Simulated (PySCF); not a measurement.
## A series of single points on RuSi

System: RuSi (Pm-3m, 2 atoms in the cell).
Method: Kohn-Sham DFT of a periodic cell in Gaussian orbitals, PBEsol, DZVP-MOLOPT-SR/GTH-PBE, no spin polarisation (PySCF 2.14.0).

The 7 runs differ only in the geometry, by an even scaling of the cell at fixed fractional positions. The structure derives from a Materials Project entry.

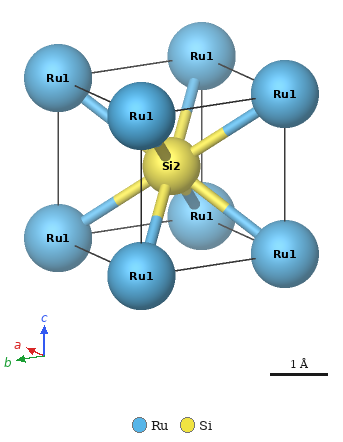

Figure 1. The structure of run 4 (ball-and-stick view of the cell of the calculation, seen at an oblique angle; atoms are numbered from 1 in the order of the input). An atom can appear more than once, as a periodic image.

### Input file of run 4
```python
import json
import numpy as np
from pyscf.pbc import gto, scf, dft, df

cell = gto.Cell()
cell.basis = {'Ru': 'DZVP-MOLOPT-SR-GTH-q16', 'Si': 'DZVP-MOLOPT-SR-GTH-q4'}
cell.pseudo = {'Ru': 'GTH-PBE-q16', 'Si': 'GTH-PBE-q4'}
cell.fromfile('SiRu.cif')
cell.ke_cutoff = 83  # hartree
cell.exp_to_discard = 0.02
cell.precision = 1e-08
cell.space_group_symmetry = True
cell.symmorphic = False
cell.max_memory = 5040  # MB
cell.verbose = 4
cell.build()

res = {}
kpts = cell.make_kpts([4, 4, 4], space_group_symmetry=True, time_reversal_symmetry=True)
cell.space_group_symmetry = False  # the mesh holds the operations; no search on the supercells of the integral code
mf = dft.KRKS(cell, kpts, xc='pbesol')
mf = mf.multigrid_numint()
mf = mf.smearing(sigma=0.00183747, method='fermi')  # hartree
mf.conv_tol = 1e-07
mf.max_cycle = 60

mf.kernel()
res.update(converged=bool(mf.converged), e_tot=mf.e_tot, nelec=cell.nelectron, nao=cell.nao, mesh=list(map(int, cell.mesh)), a=cell.lattice_vectors().tolist(), coords=cell.atom_coords().tolist(),
           mo_energy=[np.real(x).tolist() for x in mf.mo_energy], mo_occ=[np.real(x).tolist() for x in mf.mo_occ])
res.update(e_free=mf.e_free, e_zero=mf.e_zero)
res.update(kpts=kpts.kpts_scaled_ibz.tolist(), weights=kpts.weights_ibz.tolist())
res['parts'] = {k: float(np.real(v)) for k, v in mf.scf_summary.items() if np.isscalar(v)}
json.dump(res, open('results.json', 'w'))
if not mf.converged:
    raise SystemExit('SCF not converged')

print('levels (eV)')
for i, kp in enumerate(res['kpts'][:40]):
    print('k %7.4f %7.4f %7.4f  ' % tuple(kp), ' '.join('%.3f' % (x * 27.211386) for x in res['mo_energy'][i][:15]))

mf = mf.to_khf()  # unfold to the whole mesh
kpts = mf.kpts
# Mulliken populations
dm, s = np.asarray(mf.make_rdm1()), np.asarray(mf.get_ovlp())
sites = cell.aoslice_by_atom()[:, 2:]
tot = np.einsum('kij,kji->i', dm, s).real / len(kpts)
res['mulliken'] = [cell.atom_charge(i) - tot[a0:a1].sum() for i, (a0, a1) in enumerate(sites)]
print('Mulliken charges', np.round(res['mulliken'], 5))
res['done'] = True
json.dump(res, open('results.json', 'w'))
```

### File SiRu.cif of run 4
```
data_SiRu
_cell_length_a 2.91612407
_cell_length_b 2.91612407
_cell_length_c 2.91612407
_cell_angle_alpha 90.00000000
_cell_angle_beta 90.00000000
_cell_angle_gamma 90.00000000
_space_group_name_H-M_alt 'P1'
_space_group_name_Hall 'P 1'
_space_group_IT_number 1
loop_
_space_group_symop_operation_xyz
'x,y,z'
loop_
_atom_site_label
_atom_site_type_symbol
_atom_site_symmetry_multiplicity
_atom_site_Wyckoff_symbol
_atom_site_fract_x
_atom_site_fract_y
_atom_site_fract_z
_atom_site_occupancy
Ru1 Ru 1 a 0.0000000000 0.0000000000 0.0000000000 1
Si1 Si 1 a 0.5000000000 0.5000000000 0.5000000000 1
```

Command:
```bash
OMP_NUM_THREADS=4 python -u run.py > log
```

Run 3 has the same physical settings and fractional positions; its lattice vectors (Å) are:
```
   2.896552    0.000000    0.000000
   0.000000    2.896552    0.000000
   0.000000    0.000000    2.896552
```

### Results, with one run withheld

```csv
run,volume per atom (Å³),"free energy per atom, from the lowest run given (meV)"
1,11.655,62.32
2,11.903,31.50
3,12.151,?
4,12.399,1.30
5,12.647,0.00
6,12.895,6.68
7,13.143,20.52
```

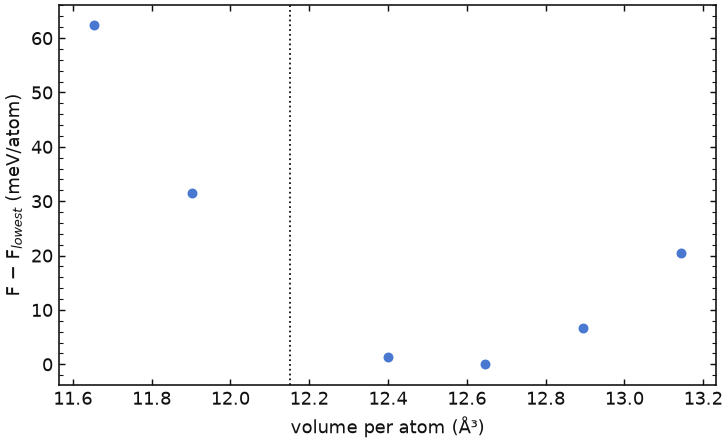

Figure 2. Free energy per atom of the runs given; the dotted line marks run 3.

Estimate the energy of run 3 from the others.

A cubic polynomial in V^(−2/3) (the Birch–Murnaghan form), fitted to the 6 runs given, misses them by at most 0.03 meV per atom. With x = V^(−2/3) − 0.18644 Å⁻², it reads F = 0.84452 + 1928.3 x + 6.98e+05 x² + 3.2137e+05 x³ (meV per atom). At run 3 it gives 11.50 meV per atom, and the run itself gives 11.47. The fit has its minimum at 12.561 Å³ per atom, where V d²F/dV² gives 270 GPa: the bulk modulus at this level, since symmetry fixes the shape and the positions.

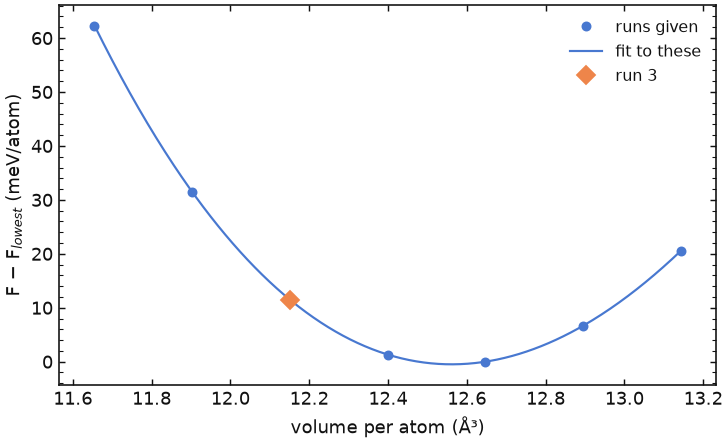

Figure 3. The fit and the withheld run.

### Output, shortened to warnings, some set-up lines, iterations and results (run 3)
```
k-points in IBZ                         weights
[...]
cycle= 1 E= -97.9913681562247  delta_E= 0.276  |g|= 3.67  |ddm|= 14.7
cycle= 2 E= -95.5487614304678  delta_E= 2.44  |g|= 7.92  |ddm|= 23.3
cycle= 3 E= -98.5616080470766  delta_E= -3.01  |g|= 0.638  |ddm|= 18.6
cycle= 4 E= -98.5797408554169  delta_E= -0.0181  |g|= 0.212  |ddm|= 3.76
cycle= 5 E= -98.5816203298575  delta_E= -0.00188  |g|= 0.0269  |ddm|= 0.304
cycle= 6 E= -98.5816481687415  delta_E= -2.78e-05  |g|= 0.00362  |ddm|= 0.0382
cycle= 7 E= -98.5816484045999  delta_E= -2.36e-07  |g|= 3.32e-05  |ddm|= 0.0061
cycle= 8 E= -98.5816483964835  delta_E= 8.12e-09  |g|= 3.39e-07  |ddm|= 0.000123
    sigma = 0.00183747  Optimized mu = 0.755045471486  entropy = 0.244149262763
nelec by numeric integration = 19.999999995057816
    Total E(T) = -98.581648396413  Free energy = -98.5820970133589  E0 = -98.581872704886
Extra cycle  E= -98.581648396413  delta_E= 7.04e-11  |g|= 9.11e-07  |ddm|= 2.6e-06
converged SCF energy = -98.581648396413
levels (eV)
k  0.0000  0.0000  0.0000   -55.660 -22.741 -22.741 -22.741 6.908 14.898 14.898 19.365 19.365 19.365 23.127 23.127 23.127 30.490 30.490
k  0.5000  0.0000  0.0000   -55.638 -23.050 -22.714 -22.714 10.804 11.789 15.948 16.876 16.876 19.741 21.513 26.311 29.624 29.624 30.441
k  0.5000  0.5000  0.0000   -55.615 -23.007 -23.007 -22.685 10.671 15.583 15.966 15.966 17.705 17.705 20.975 23.837 24.871 26.538 33.547
k  0.5000  0.5000  0.5000   -55.594 -22.970 -22.970 -22.970 12.980 12.980 12.980 17.251 21.081 21.081 23.302 23.302 23.302 27.112 27.112
k  0.7500  0.0000  0.0000   -55.649 -22.897 -22.728 -22.728 8.116 14.527 15.373 17.830 17.830 19.548 21.036 25.630 25.630 28.311 31.486
k  0.7500  0.5000 -0.0000   -55.627 -23.028 -22.862 -22.700 10.769 13.095 16.240 16.516 17.255 18.583 21.289 25.313 26.539 27.990 30.100
k  0.7500  0.5000  0.5000   -55.605 -22.988 -22.988 -22.828 11.534 13.981 13.981 17.494 20.278 20.511 20.511 21.028 24.676 26.930 30.882
k  0.7500  0.7500  0.0000   -55.638 -22.884 -22.875 -22.714 9.122 14.650 15.424 16.960 17.915 18.491 21.652 23.489 27.211 28.797 32.160
k  0.7500  0.7500  0.5000   -55.616 -23.008 -22.848 -22.843 11.191 13.768 14.503 17.461 17.802 19.282 21.682 22.582 26.798 28.264 28.711
k  0.7500  0.7500  0.7500   -55.627 -22.869 -22.859 -22.859 9.949 15.042 15.042 17.034 17.595 17.595 23.472 23.895 23.895 29.675 32.474
Mulliken charges [ 0.03894 -0.03894]
```

Notes: Points of doubt noted for this run: coarse mesh. The k-point mesh is coarse for a cell of this size, so the results may not be converged.

Run times: 7 timed runs behind this (inputs of 2 atoms) took 15 to 16 s of wall time each (median 16 s), on 4 threads of AMD EPYC 7B13 (Zen 3). The hosts were shared with other jobs, which can slow a run.
